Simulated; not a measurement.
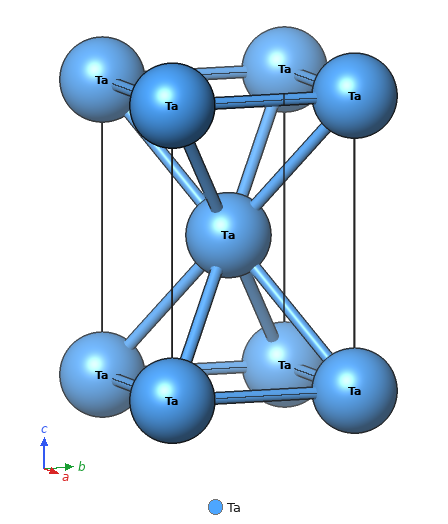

The crystal in a ball-and-stick representation, seen slightly off an axis. The conventional unit cell is outlined; an atom on or near a face, edge or corner is repeated at each equivalent position.

Ta, space group I4/mmm (No. 139), a = 2.98 Å, b = 2.98 Å, c = 4.56 Å, α = 90.00°, β = 90.00°, γ = 90.00°.

Computational set-up: DFT LDA, scalar-relativistic, plane waves, PAW, an energy cutoff of 420 eV, k-points about 0.13 Å⁻¹ apart, Gaussian smearing of 0.15 eV, no spin polarisation.

### Does it come out as a metal, or with a gap?

A metal: bands cross the Fermi level.

### Which way would the volume go on relaxing?

The computed pressure is -22.5 GPa (stretched: it would shrink). The stress isn't hydrostatic: its largest component is 24.6 GPa in size.

The cell started as a structure as deposited in the Crystallography Open Database. The cell was then strained or its atoms displaced on purpose. It went into a calculation with the program.

At this level of theory the cell isn't at rest (stretched, at -23 GPa), so its distances can differ from those at equilibrium, the more so the softer the solid.

The LDA single point behind this took 7.6 s of wall time on one thread (processor not recorded). The program was a development build.
